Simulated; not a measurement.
Consider this structure.

```xyz
8
Lattice="5.4591 0.0000 0.0000 0.0000 5.4591 0.0000 0.0000 0.0000 5.4591" Properties=species:S:1:pos:R:3 pbc="T T T"
In    0.0000    0.0000    0.0000
P     0.0000    2.7296    0.0000
In    0.0000    2.7296    2.7296
P     0.0000    0.0000    2.7296
In    2.7296    0.0000    2.7296
P     2.7296    2.7296    2.7296
In    2.7296    2.7296    0.0000
P     2.7296    0.0000    0.0000
```

Question: What does this file describe?

Answer: Its composition is InP. The lattice is face-centred cubic and the space group Fm-3m (No. 225). The arrangement is known as rock salt (NaCl type). One cell contains 4 In, 4 P, 8 atoms in all. Each In atom has six P in an octahedral arrangement at 2.73 Å around it. Each P has six In in an octahedral arrangement at 2.73 Å. The bonds build a three-dimensional framework.

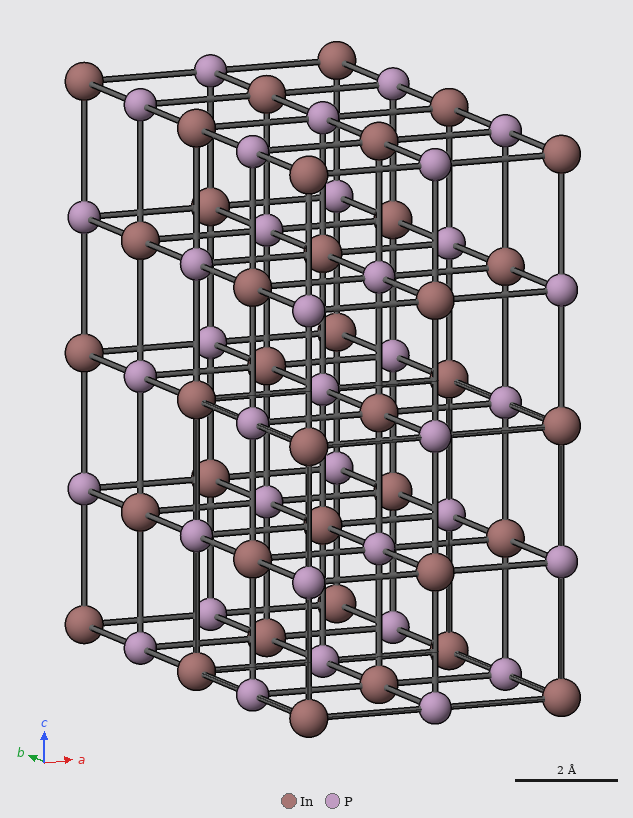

An orthographic ball-and-stick view of the structure, slightly off an axis. Solid lines give the conventional unit cell, repeated here 1×2×2 times. Colours: indium brown, phosphorus pink.

The model was built from a structure based on an entry of the Crystallography Open Database. Earlier steps of the study, as a rule a relaxation of our own, may have changed the cell and positions, so they can lie some per cent off the listed ones. It was the input of a calculation with the program.

The PBEsol single point behind this (2 atoms in its input) took 2.7 s (wall time) on 2 threads of Intel Xeon 6975P-C (Granite Rapids), with a peak memory of 0.49 GiB. Launch command: `dft run input.yaml --threads 2 --pin off --max-ram 5120MiB --backend cpu --events-out ev --progress --plain --runs-dir out`. The host was shared, so the time is rough. The program was a development build.
